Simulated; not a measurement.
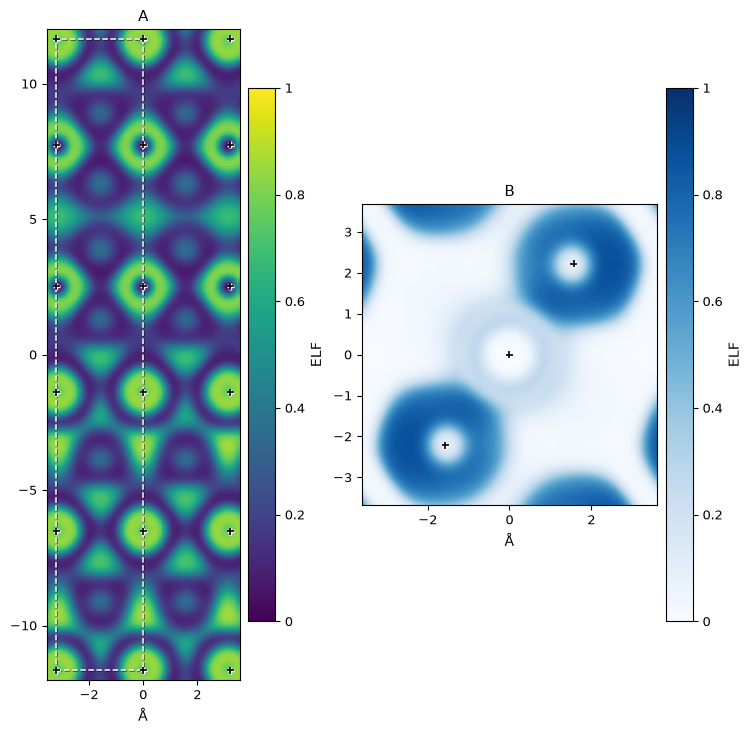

The electron localisation function of 2 systems, each on a plane through atoms (crosses mark nuclei in the plane).

All numbers below come from DFT r2SCAN, scalar-relativistic, plane waves, PAW.

System 1: Hf₃N₂, the (010) plane of the conventional cell. Space group R-3m; a cell that goes back to a database of computed crystals (as listed there, or changed since), not necessarily the ambient phase.

```yaml
crystal:
  lattice:
    - [3.20880, 0.00000, 0.00000]
    - [-1.60440, 2.77890, 0.00000]
    - [0.00000, 0.00000, 23.31457]
  atoms:
    - { symbol: Hf, position: [0.66667, 0.33333, 0.11297] }
    - { symbol: Hf, position: [0.33333, 0.66667, 0.44631] }
    - { symbol: Hf, position: [0.00000, 0.00000, 0.77964] }
    - { symbol: Hf, position: [0.00000, 0.00000, 0.22036] }
    - { symbol: Hf, position: [0.66667, 0.33333, 0.55369] }
    - { symbol: Hf, position: [0.33333, 0.66667, 0.88703] }
    - { symbol: Hf, position: [0.00000, 0.00000, 0.00000] }
    - { symbol: Hf, position: [0.66667, 0.33333, 0.33333] }
    - { symbol: Hf, position: [0.33333, 0.66667, 0.66667] }
    - { symbol: N, position: [0.33333, 0.66667, 0.27876] }
    - { symbol: N, position: [0.00000, 0.00000, 0.61209] }
    - { symbol: N, position: [0.66667, 0.33333, 0.94542] }
    - { symbol: N, position: [0.33333, 0.66667, 0.05458] }
    - { symbol: N, position: [0.00000, 0.00000, 0.38791] }
    - { symbol: N, position: [0.66667, 0.33333, 0.72124] }
```

System 2: SnSe₂, the (110) plane of the conventional cell. Space group P-3m1; a cell that goes back to a database of computed crystals (as listed there, or changed since), not necessarily the ambient phase.

```yaml
crystal:
  lattice:
    - [3.84056, 0.00000, 0.00000]
    - [-1.92028, 3.32602, 0.00000]
    - [0.00000, 0.00000, 6.52463]
  atoms:
    - { symbol: Sn, position: [0.00000, 0.00000, 0.00000] }
    - { symbol: Se, position: [0.66667, 0.33333, 0.75877] }
    - { symbol: Se, position: [0.33333, 0.66667, 0.24123] }
```

> Which map belongs to which system?

Panel A is system 1, Hf₃N₂: the plane holds Hf and N. Panel B is system 2, SnSe₂: the plane holds Sn and Se. Sn–Se (2.72 Å): the ELF is about 0.65 at the midpoint.

Cost: one of the runs behind this, the r2SCAN cell relaxation (3 atoms in its input), took 3.8 min of wall time on one thread of Intel Xeon at 2.5 GHz (Skylake/Cascade Lake), with a peak memory of 0.69 GiB. The command was `dft run input.yaml --threads 1 --pin off --max-ram 2560MiB --backend cpu --events-out ev --progress --plain --runs-dir out`. The host was shared, so the time is rough. The program was a development build.
